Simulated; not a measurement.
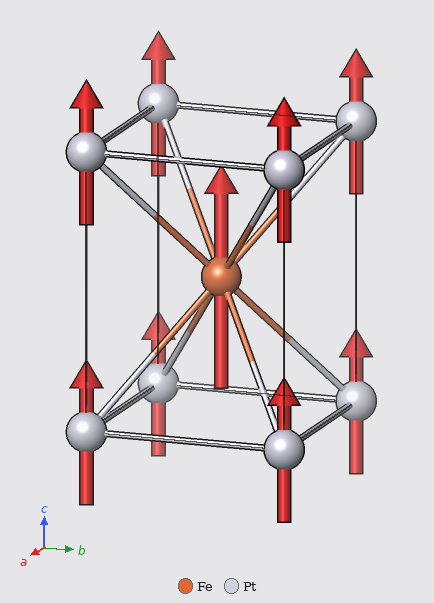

Structure drawing (ball-and-stick), viewed slightly off an axis. The frame is the simulation cell; atoms at its boundary are shown with their periodic copies. Arrows are the site magnetic moments above 0.25 μB; longer means larger, and red and blue are up and down (without spin-orbit coupling the axis itself is arbitrary).

This is the state reached for FePt. Theory: DFT PBE, scalar-relativistic, plane waves, PAW. Numerical settings: a cutoff energy of 420 eV, 12×12×10 k-points, Gaussian smearing of 0.05 eV, collinear spins.

What order do the moments form, and how large are they?

Ferromagnetic (within this cell). Site moments: 1 Fe +3.0 μB and 1 Pt +0.4 μB. The net spin moment of the whole cell is 3.3 μB.

The model was built from a structure as deposited in the Crystallography Open Database. The picture shows the end point of a geometry optimisation with DFT PBE, scalar-relativistic, plane waves, PAW.

The PBE cell relaxation behind this (2 atoms in its input) took 22 s of wall time on 4 threads of Arm Neoverse V1, with a peak memory of 0.49 GiB. The host was shared, and the program was a development build.
